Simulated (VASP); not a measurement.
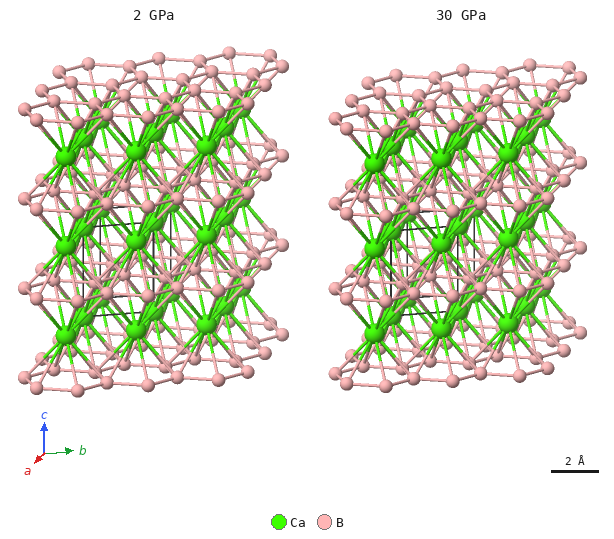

Solid CaB2 (set up in P6/mmm), relaxed (cell and atoms) at several target pressures. The picture shows the first and the last member. The picture is a ball-and-stick view of the cell of the calculation, repeated 2 × 2 × 2 with one cell outlined, seen slightly off an axis.

Computed with VASP 6.6.1: LDA, VASP PAW LDA potentials, recommended. Set-up: plane-wave cutoff 600 eV; k-point mesh 9 × 9 × 7; occupations fermi-dirac; smearing width 0.05 eV; no spin polarisation.

| pressure (GPa) | volume (Å³/atom) | a (Å) | c (Å) |
| --- | --- | --- | --- |
| 2 | 11.418 | 3.152 | 3.982 |
| 5 | ? | ? | ? |
| 10 | 10.847 | 3.099 | 3.914 |
| 20 | 10.285 | 3.044 | 3.844 |
| 30 | 9.824 | 2.998 | 3.786 |

One row is withheld. What does the calculation give there?

Answer. A parabola through three neighbouring rows (2, 10, 20) gives, with Lagrange weights, (0.5208)(11.418) + (0.5625)(10.847) + (−0.0833)(10.285) = 11.191 Å³/atom. The calculation gives 11.189 Å³/atom (a = 3.131 Å, c = 3.955 Å). The estimate is 0.002 Å³/atom too high. From the first member to the last: Ca–Ca 3.152 → 2.998 Å, B–Ca 2.697 → 2.565 Å, B–B 1.820 → 1.731 Å.

The whole series:

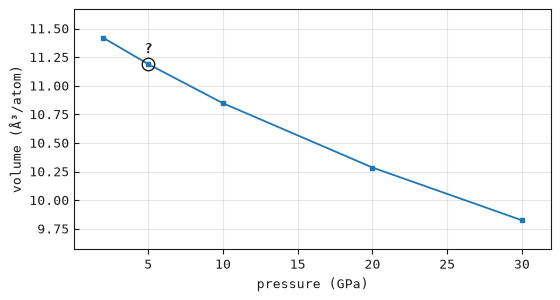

Time and hardware: 5 timed runs behind this (LDA cell relaxation; inputs of 3 atoms) needed 67 s to 2.3 min of wall time each (median 87 s), on one MPI rank of Intel Xeon Platinum 8259CL (Skylake/Cascade Lake). Launch command: `mpirun -np 1 vasp_std > vasp.out`. The hosts were shared with other jobs.
